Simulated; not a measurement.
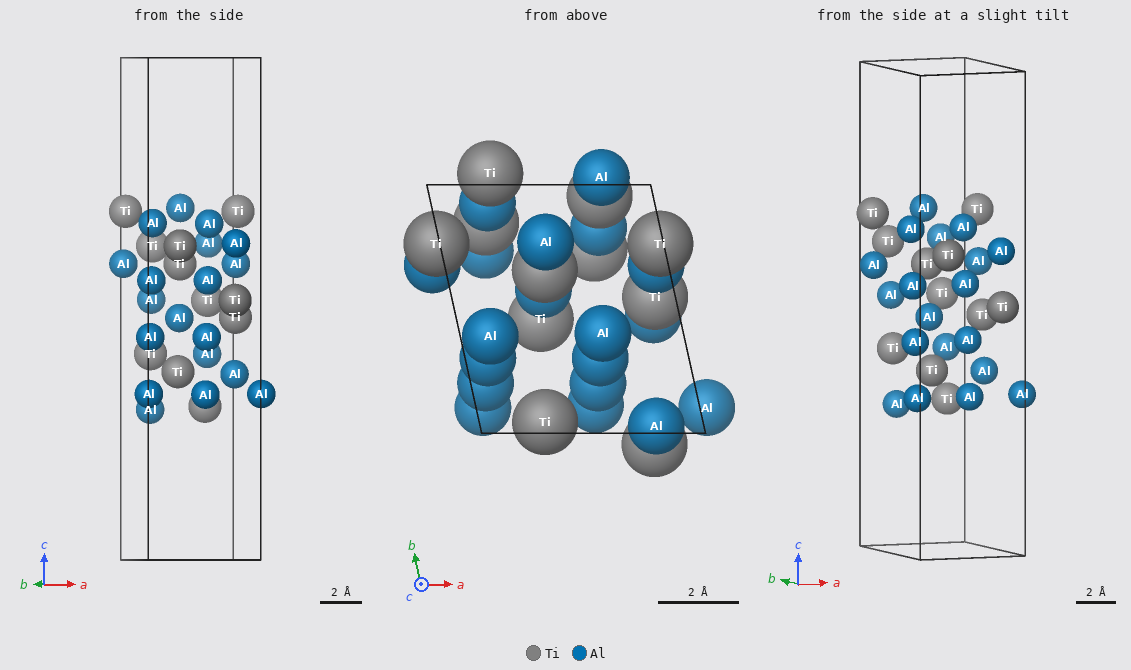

A spheres-only picture of a periodic slab, seen from the side, from above and from the side at a slight tilt. The surface normal points up in side views; the box is the simulation cell.

The cell holds 8 Ti, 16 Al. The slab was cut from bulk TiAl2 (Cmmm).

**What is exposed at the top and at the bottom?**

The top face ends in Al and Ti, the bottom face in Al and Ti. The two faces are alike.

**What is the thickness of the slab?**

About 10 Å from the lowest to the highest atom, with about 15 Å of vacuum to the next image.

**What layers make up the slab, from top to bottom?**

Twelve planes: TiAl / Al / TiAl / TiAl / Al / TiAl / TiAl / Al / TiAl / TiAl / Al / TiAl.

**Name the surface by its Miller indices.**

(1 1 1).

Run with DFT PBE, scalar-relativistic, plane waves, PAW and these settings: plane-wave cutoff 420 eV, k-grid 7×6×1, Gaussian smearing of 0.1 eV, no spin polarisation.

**How much energy takes an electron from the Fermi level to the vacuum on each side?**

4.13 eV on both faces.

Its origin is a structure based on an entry of the Crystallography Open Database, from which, or from its relaxed cell, a slab was cut. The atoms were relaxed in a fixed cell with DFT PBE, scalar-relativistic, plane waves, PAW.

Cost: the PBE relaxation behind this (24 atoms in its input) took 16 min (wall time) on 2 threads of Arm Neoverse V2, with a peak memory of 2.3 GiB. Command: `dft run input.yaml --threads 2 --pin off --max-ram 5120MiB --backend cpu --events-out ev --progress --plain --runs-dir out`. The host was shared, so the time is rough. The program was a development build.
